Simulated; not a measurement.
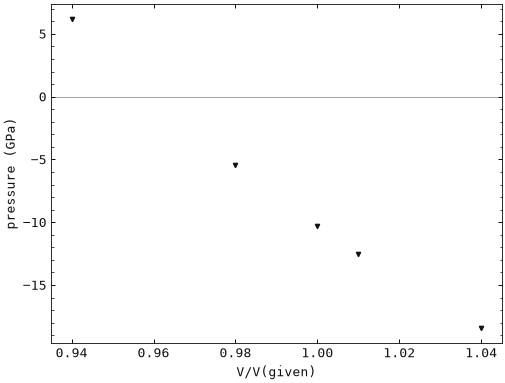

The plot gives the computed pressure against V/V(given) for TiRh₃, space group Pm-3m (No. 221).

The given structure:
```yaml
crystal:
  lattice:
    - [3.82200, 0.00000, 0.00000]
    - [0.00000, 3.82200, 0.00000]
    - [0.00000, 0.00000, 3.82200]
  atoms:
    - { symbol: Ti, position: [0.00000, 0.00000, 0.00000] }
    - { symbol: Rh, position: [0.00000, 0.50000, 0.50000] }
    - { symbol: Rh, position: [0.50000, 0.00000, 0.50000] }
    - { symbol: Rh, position: [0.50000, 0.50000, 0.00000] }
```

Method: periodic Kohn-Sham DFT of a crystal at fixed atoms, scaled to the stated factor times the given cell; pressure positive in compression. Level: LDA.

method frozen-core PAW; relativity scalar; k mesh 10×10×10; occupations Fermi–Dirac; smearing width 0.03 eV; wave cutoff 420 eV; PAW set soft_2.

V(given) is 13.96 Å³/atom.

From this curve and the settings, what does the calculation give for the largest field gradient Vzz at the same points?

The largest field gradient Vzz rises from −3.443 1e21 V/m² at V/V(given) 0.94 to −2.424 1e21 V/m² at 1.04.

```tsv
V/V(given)	largest field gradient Vzz (1e21 V/m²)
0.94	-3.443
0.98	-2.986
1.00	-2.785
1.01	-2.689
1.04	-2.424
```

Keep in mind: PAW files made with PBE; field gradient without spin-orbit coupling on heavy atoms; no gap: field gradients move with the k mesh.

Timing: 5 timed runs behind this (inputs of 4 atoms) took 6.6 to 32 s of wall time each (median 6.8 s), on one thread of Arm Neoverse V1. Launch command: `dft run input.yaml --threads 1 --pin off --max-ram 4096MiB --backend cpu --events-out ev --progress --plain --runs-dir out`. The hosts were shared with other jobs. The program was a development build.
